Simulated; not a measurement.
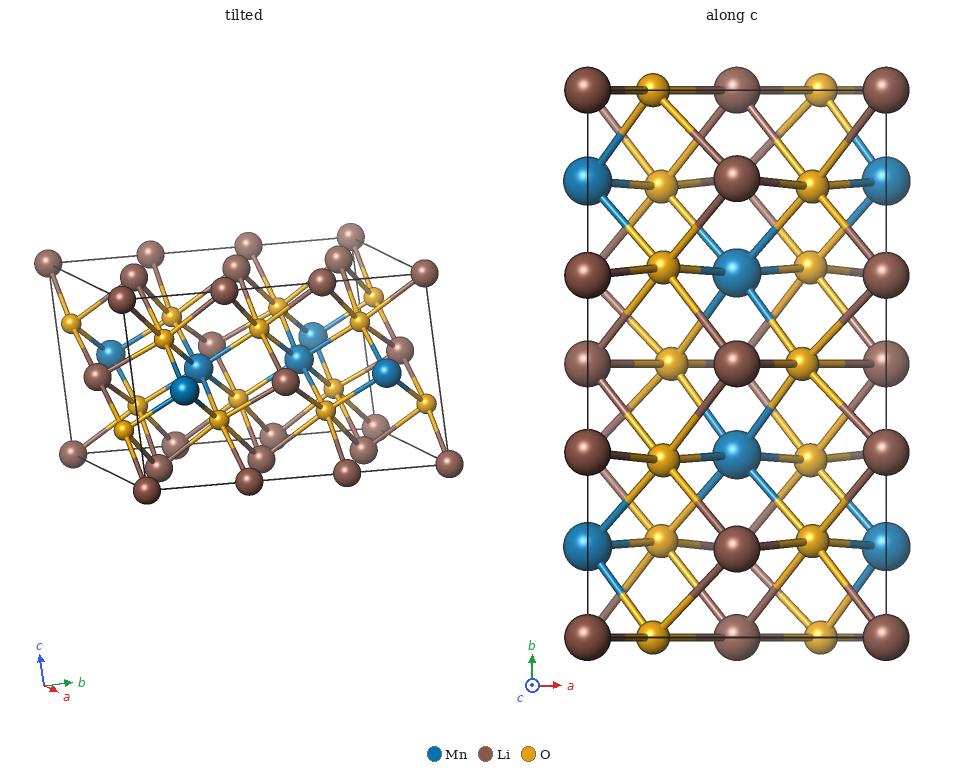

Structure drawing (ball-and-stick), viewed slightly off an axis and along the c axis. The edges of the conventional unit cell are marked. Cell: a = 4.91 Å, b = 8.50 Å, c = 5.01 Å, α = 90.00°, β = 109.38°, γ = 90.00°.

What is drawn is a structure as deposited in the Crystallography Open Database, scaled to 99.8 % of the listed volume; it hasn't been relaxed. It was run through an electronic-structure code as a DFT input.

Caption:

Its composition is Li2MnO3. It takes space group C2/m (No. 12) on a base-centred monoclinic lattice. One cell contains 8 Li, 4 Mn, 12 O, 24 atoms in all. Each Mn has six O in an octahedral arrangement at about 1.9 Å. Each Li has six O in a distorted octahedral arrangement at about 2.0 to 2.2 Å. Each O is bonded to four Li and two Mn in a distorted octahedral arrangement (about 2.0 to 2.2 Å to Li, 1.9 Å to Mn). Some metal-metal contacts may not be counted. With all bonds counted the structure is a three-dimensional framework. Leaving out the bonds to Li, what remains is MnO3 layers parallel to (001).

The calculation used DFT, PAW plane waves, PBE+U, with a cutoff energy of 420 eV, k-points about 0.33 Å⁻¹ apart, Gaussian smearing of 0.25 eV, U_eff = 2.70 eV on Mn d, collinear spins.

Which atoms carry magnetic moments in this run, and how do they order?

The state reached is antiferromagnetic. Sizes: Mn 2.5 μB; net moment 0.0 μB in the run's cell of 12 atoms.

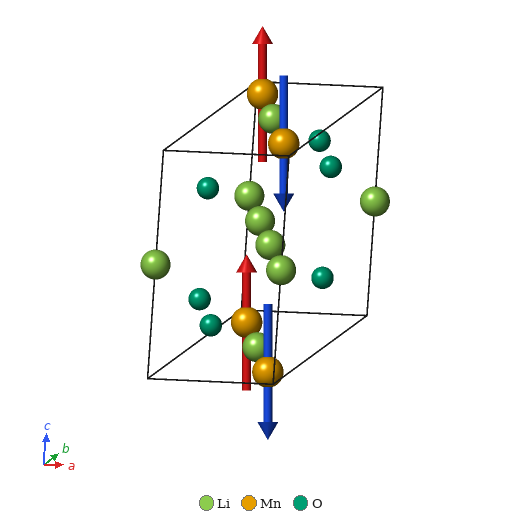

Site moments above 0.25 μB as arrows, small induced ones on non-metal atoms left out (red along the largest or up, blue against, purple across). The run's cell of 12 atoms is drawn, so axes and origin can differ from the first picture.

Is the electronic structure metallic or gapped?

A semiconductor at this level, with a gap of 2.53 eV on the k-mesh.

Is the structure in equilibrium?

No. The largest force is 0.41 eV/Å, on O. The pressure is 5.3 GPa, so the cell would expand.

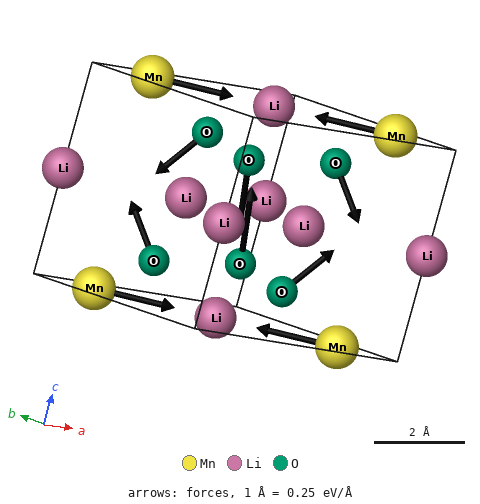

The forces as arrows. The run's cell of 12 atoms is drawn, so axes and origin can differ from the first picture.

Time and hardware: the run behind this (12 atoms in its input) took 8.1 s of wall time on 2 threads (processor not recorded). The program was a development build.
